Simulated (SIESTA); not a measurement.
# Energy of MoS2 along an even scaling of the cell

System: MoS2 (P6₃/mmc, 6 atoms in the cell).
Method: Kohn-Sham DFT of a periodic cell, PBE, PseudoDojo 0.4 standard, converted to PSML, no spin polarisation (SIESTA 5.4.2).

The 7 runs differ only in the geometry, by an even scaling of the cell at fixed fractional positions. The structure derives from an entry of the Crystallography Open Database.

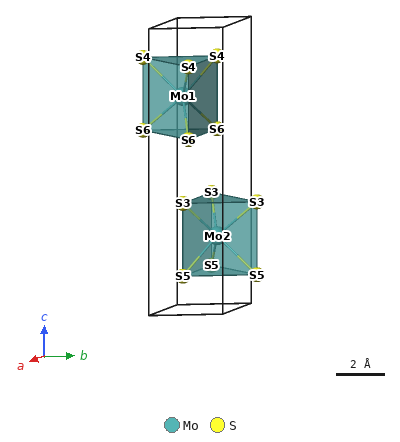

Figure 1. The structure of run 4 (polyhedral view of the cell of the calculation, seen slightly off an axis; polyhedra are completed across the faces of the cell; atoms are numbered from 1 in the order of the input). An atom can appear more than once, as a periodic image.

**Input of run 4**
```
SystemName                      MoS2
SystemLabel                     MoS2
NumberOfSpecies                 2
NumberOfAtoms                   6
%block ChemicalSpeciesLabel
  1  42 Mo
  2  16 S
%endblock ChemicalSpeciesLabel

LatticeConstant                 1.0 Ang
%block LatticeVectors
     3.1690000000     0.0000000000     0.0000000000
    -1.5845000000     2.7444345046     0.0000000000
     0.0000000000     0.0000000000    12.3240000000
%endblock LatticeVectors
AtomicCoordinatesFormat         Fractional
%block AtomicCoordinatesAndAtomicSpecies
     0.6666666667     0.3333333333     0.7500000000  1  Mo
     0.3333333333     0.6666666667     0.2500000000  1  Mo
     0.6666666667     0.3333333333     0.3770000000  2  S
     0.3333333333     0.6666666667     0.8770000000  2  S
     0.6666666667     0.3333333333     0.1230000000  2  S
     0.3333333333     0.6666666667     0.6230000000  2  S
%endblock AtomicCoordinatesAndAtomicSpecies

%block kgrid.MonkhorstPack
   10   0   0  0.0
    0  10   0  0.0
    0   0   3  0.0
%endblock kgrid.MonkhorstPack
XC.Functional                   GGA
XC.Authors                      PBE
PAO.BasisSize                   DZP
PAO.EnergyShift                 0.003 Ry
Mesh.Cutoff                     800 Ry
OccupationFunction              FD
ElectronicTemperature           0.05 eV
MaxSCFIterations                120
SCF.MustConverge                false
SCF.Mixer.Method                Pulay
SCF.Mixer.Weight                0.25
SCF.Mixer.History               8
SCF.DM.Tolerance                5.0e-05
SCF.H.Tolerance                 1.0e-03 eV
WriteForces                     true
Charge.Mulliken                 end
Charge.Hirshfeld                end
Charge.Voronoi                  end
SaveRho                         true
SaveElectrostaticPotential      true
%block PAO.Basis
  Mo 5
  n=4 0 2
    3.234 0.000
  n=5 0 2
    8.986 0.000
  n=4 1 2
    3.729 0.000
  n=5 1 1
    8.986
  n=4 2 2
    6.762 0.000
%endblock PAO.Basis
```

Command:
```bash
siesta < MoS2.fdf > MoS2.out 2>&1
```

Run 2 has the same physical settings and fractional positions; its lattice vectors (Å) are:
```
   3.126170    0.000000    0.000000
  -1.563085    2.707343    0.000000
   0.000000    0.000000   12.157439
```

**Results, with one run withheld**

| run | volume per atom (Å³) | free energy per atom, from the lowest run given (meV) | pressure (GPa) | gap on the mesh (eV) |
| --- | --- | --- | --- | --- |
| 1 | 16.792 | 75.47 | 16.17 | 0.92 |
| 2 | 17.149 | ? | ? | ? |
| 3 | 17.507 | 21.87 | 8.15 | 0.96 |
| 4 | 17.864 | 7.59 | 4.72 | 0.98 |
| 5 | 18.221 | 0.54 | 1.65 | 0.99 |
| 6 | 18.578 | 0.00 | −1.10 | 1.00 |
| 7 | 18.936 | 5.35 | −3.63 | 1.01 |

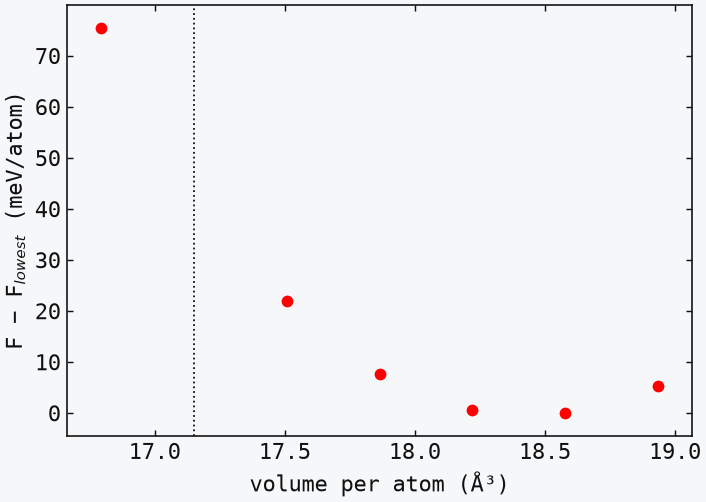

Figure 2. Free energy per atom of the runs given; the dotted line marks run 2.

Fit the runs given and predict run 2.

A cubic polynomial in V^(−2/3) (the Birch–Murnaghan form), fitted to the 6 runs given, misses them by under 0.01 meV per atom. With x = V^(−2/3) − 0.14581 Å⁻², it reads F = 5.0041 + 4458.6 x + 9.0154e+05 x² + 1.0583e+06 x³ (meV per atom). At run 2 it gives 44.24 meV per atom, and the run itself gives 44.20. The slope of the fit gives a pressure −dF/dV of 11.95 GPa there, and the run prints 11.96 GPa. The fit has its minimum at 18.429 Å³ per atom, where V d²F/dV² gives 142 GPa. Cell shape and fractional positions are held, so this is the stiffness under even scaling; the relaxed bulk modulus wasn't computed and can be far lower in a crystal of layers, chains or molecules like this one. The gap on the mesh goes, without turning, from 0.92 eV in run 1 to 1.01 eV in run 7; run 2 has 0.94 eV. These are gaps of this functional on this mesh, which can miss the band edges; they aren't the measured gap.

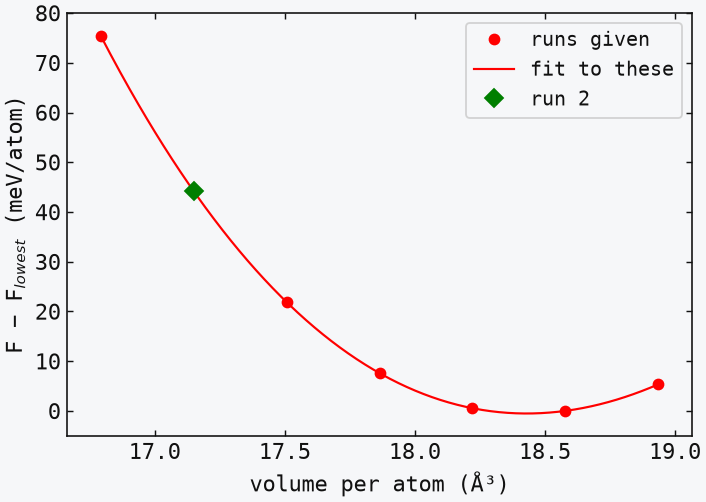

Figure 3. The fit and the withheld run.

**Some lines of the output (run 2)**
```
[...]
outcell: Cell volume (Ang**3)        :    102.8959
stepf: Fermi-Dirac step function
siesta: Etot    =     -5014.221265
siesta: FreeEng =     -5014.221268
        iscf     Eharris(eV)        E_KS(eV)     FreeEng(eV)     dDmax    Ef(eV) dHmax(eV)
siesta: E_KS(eV) =            -5029.3630
siesta: E_KS - E_eggbox =     -5029.3630
siesta: Etot    =     -5029.363007
siesta: FreeEng =     -5029.363009
siesta:         Fermi =      -4.428640
siesta: Cell volume =        102.895891 Ang**3
    Orbital volume contribution        =           5.716986 eV
```

Notes: Points of doubt noted for this run: mulliken charges of long orbitals. With a small basis of atomic orbitals these values can differ much from converged plane-wave results.

Run times: 7 timed runs behind this (PBE single point; inputs of 6 atoms) needed 93 s to 1.8 min of wall time each (median 1.7 min), on one thread of Intel Xeon 6975P-C (Granite Rapids). The hosts were shared with other jobs.
